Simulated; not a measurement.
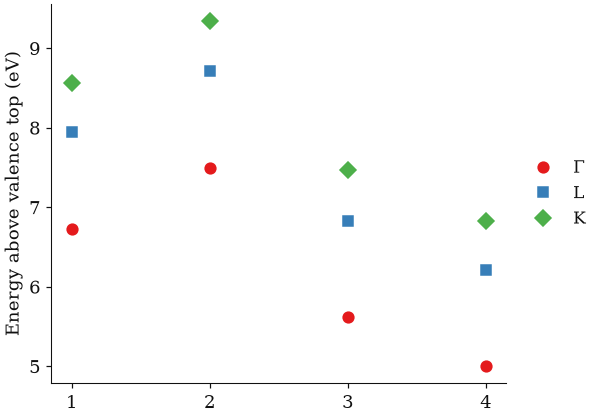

Lowest conduction level at each named k point, counted from the valence-band top at X, by several methods on one cell of Na$_{6}$S$_{2}$ClO$_{8}$F, space group Fm-3m (No. 225), 18 atoms in the primitive cell, relaxed with r2SCAN; cubic a = 10.035 Å. All runs are without spin-orbit coupling and carry no moments. The cell is at 4 GPa in PBE.

Q: Which column is which method? They are PBE0, PBE, r2SCAN and HSE06.

A: 1 is HSE06; 2 is PBE0; 3 is r2SCAN; 4 is PBE.

| method | program | Γ (eV) | L (eV) | K (eV) |
| --- | --- | --- | --- | --- |
| PBE | unnamed code | 5.00 | 6.21 | 6.82 |
| r2SCAN | unnamed code | 5.62 | 6.83 | 7.47 |
| HSE06 | unnamed code | 6.72 | 7.94 | 8.56 |
| PBE0 | unnamed code | 7.49 | 8.71 | 9.34 |

Q: Does HSE06 shift these levels rigidly from PBE?

A: The shifts are +1.72 eV at Γ, +1.73 eV at L and +1.74 eV at K, and at points that aren't plotted +1.74 eV (X) and +1.75 eV (W): over the named points that both runs hold, a spread of 0.03 eV on a mean of 1.74 eV, so one shift describes them well.

Settings. PBE: built-in PAW set, 4×4×4 k mesh, 420 eV cutoff, Fermi-Dirac smearing of 0.02 eV. r2SCAN: built-in PAW set, 4×4×4 k mesh, 500 eV cutoff, fixed occupations. HSE06: built-in PAW set, 4×4×4 k mesh, 420 eV cutoff, fixed occupations. PBE0: built-in PAW set, 4×4×4 k mesh, 420 eV cutoff, fixed occupations.

The cell comes from a database of computed structures, and whether it is the stable form of this composition wasn't checked. r2SCAN, HSE06 and PBE0: the PAW data sets were made with another functional. LDA, GGA and most meta-GGA functionals understate gaps.

Wall time of the runs with 18 atoms in the input: PBE band structure, 11 s; r2SCAN single point, 12 s; PBE0 single point, 90 s; HSE06 single point, 99 s. They ran on one NVIDIA H100 GPU, with 4 threads of AMD EPYC 7R13 (Zen 3). Each time covers all that its run computed. The hosts were shared, and the program was a development build.
